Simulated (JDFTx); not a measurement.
**A series of single points on MgS**

System: MgS (F-43m, 2 atoms in the cell).
Method: Kohn-Sham DFT of a periodic cell, PBE, PseudoDojo-SR-PBE-0.5-standard, no spin polarisation (JDFTx 1.7.0 (patched build)).

The 7 runs differ only in the geometry, by an even scaling of the cell at fixed fractional positions. The structure derives from a Materials Project entry.

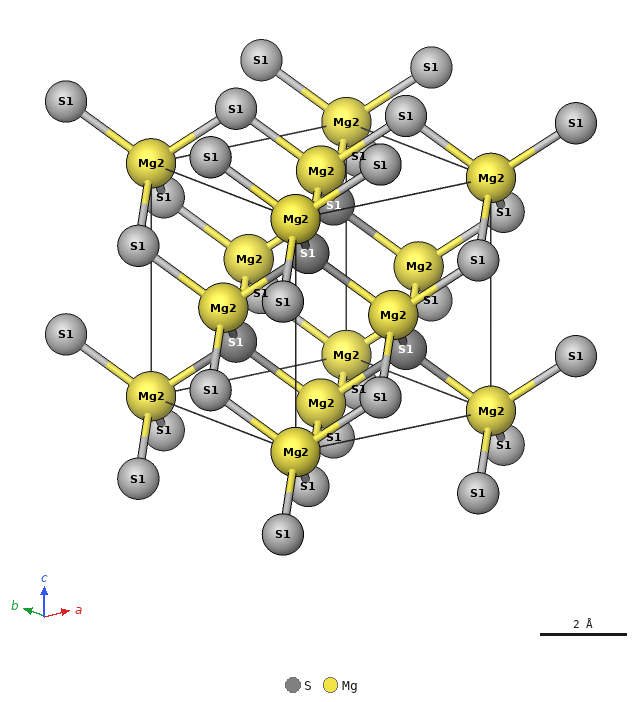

Figure 1. The structure of run 4 (ball-and-stick view of the cell 4 times as large as that of the calculation, set on its symmetry axes, seen at an oblique angle; neighbours outside the cell are drawn fainter; atoms are numbered from 1 in the order of the input).

### Input of run 4
```
lattice \
    0.0000000000     5.3538209666     5.3538209666 \
    5.3538209666     0.0000000000     5.3538209666 \
    5.3538209666     5.3538209666     0.0000000000
coords-type Lattice
ion S      0.2500000000     0.2500000000     0.2500000000 1
ion Mg     0.0000000000     0.0000000000     0.0000000000 1

ion-species pseudo/S.upf
ion-species pseudo/Mg.upf
elec-cutoff 42
elec-ex-corr gga-PBE
kpoint-folding 8 8 8
elec-smearing Fermi 0.0018374661
elec-n-bands 14
electronic-SCF nIterations 100 energyDiffThreshold 1e-08
electronic-minimize nIterations 30 energyDiffThreshold 1e-7
forces-output-coords Cartesian

dump-name run.$VAR
dump End Ecomponents EigStats BandEigs Kpoints Forces Stress
```

Command:
```bash
jdftx -c 1 -i MgS.in -o MgS.out
```

Lattice vectors (Å) and fractional positions of run 4:
```
   0.000000    2.833120    2.833120
   2.833120    0.000000    2.833120
   2.833120    2.833120    0.000000
S   0.250000  0.250000  0.250000
Mg  0.000000  0.000000  0.000000
```

Run 5 differs from it as follows:
```diff
-    0.0000000000     5.3538209666     5.3538209666 \
-    5.3538209666     0.0000000000     5.3538209666 \
-    5.3538209666     5.3538209666     0.0000000000
+    0.0000000000     5.3892777679     5.3892777679 \
+    5.3892777679     0.0000000000     5.3892777679 \
+    5.3892777679     5.3892777679     0.0000000000
```

### Results, with one run withheld

```csv
run,volume per atom (Å³),"free energy per atom, from the lowest run given (meV)",pressure (GPa),gap on the mesh (eV)
1,21.376,25.19,5.11,3.75
2,21.831,12.82,3.59,3.65
3,22.285,4.56,2.22,3.54
4,22.740,0.00,0.98,3.44
5,23.195,?,?,?
6,23.650,0.64,−1.16,3.25
7,24.105,5.23,−2.08,3.16
```

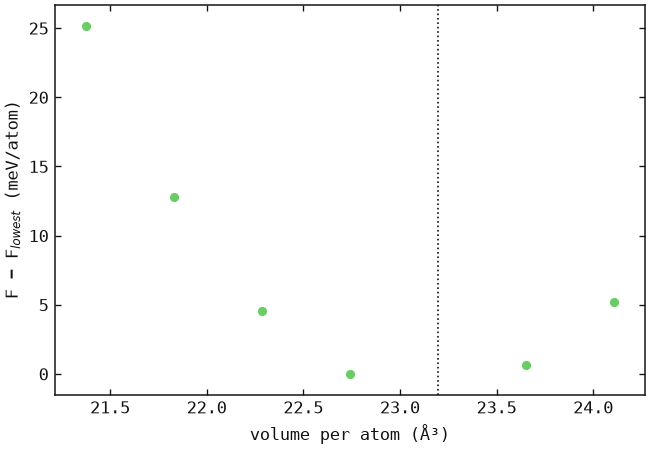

Figure 2. Free energy per atom of the runs given; the dotted line marks run 5.

Estimate the energy of run 5 from the others.

A cubic polynomial in V^(−2/3) (the Birch–Murnaghan form), fitted to the 6 runs given, misses them by under 0.01 meV per atom. With x = V^(−2/3) − 0.12499 Å⁻², it reads F = 0.7818 + 2176.5 x + 5.9086e+05 x² + 1.4445e+05 x³ (meV per atom). At run 5 it gives −1.20 meV per atom, and the run itself gives −1.20. The slope of the fit gives a pressure −dF/dV of −0.13 GPa there, and the run prints −0.14 GPa. The fit has its minimum at 23.140 Å³ per atom, where V d²F/dV² gives 55.1 GPa: the bulk modulus at this level, since symmetry fixes the shape and the positions. The gap on the mesh goes, without turning, from 3.75 eV in run 1 to 3.16 eV in run 7; run 5 has 3.34 eV. These are gaps of this functional on this mesh, which can miss the band edges; they aren't the measured gap.

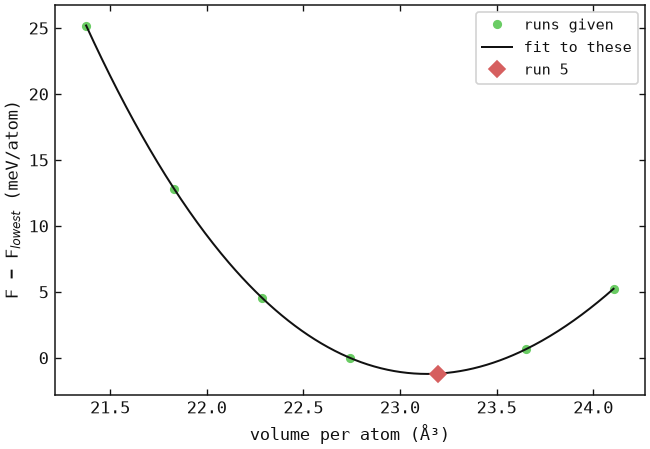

Figure 3. The fit and the withheld run.

### Some lines of the output (run 5)
```
[...]
unit cell volume = 313.056
     Etot =      -69.7593008950488240
        F =      -69.7593008950488240
	HOMO-LUMO gap: +0.122867
	Optical gap  : +0.122867 at state 0 ( [ +0.000000 +0.000000 +0.000000 ] spin 0 )
```

Notes: Points of doubt noted for this run: empty levels loose.

Run times: 7 timed runs behind this (PBE equation of state; inputs of 2 atoms) took 79 to 84 s of wall time each (median 83 s), on one thread of Arm Neoverse V1. The hosts were shared, so the times are rough.
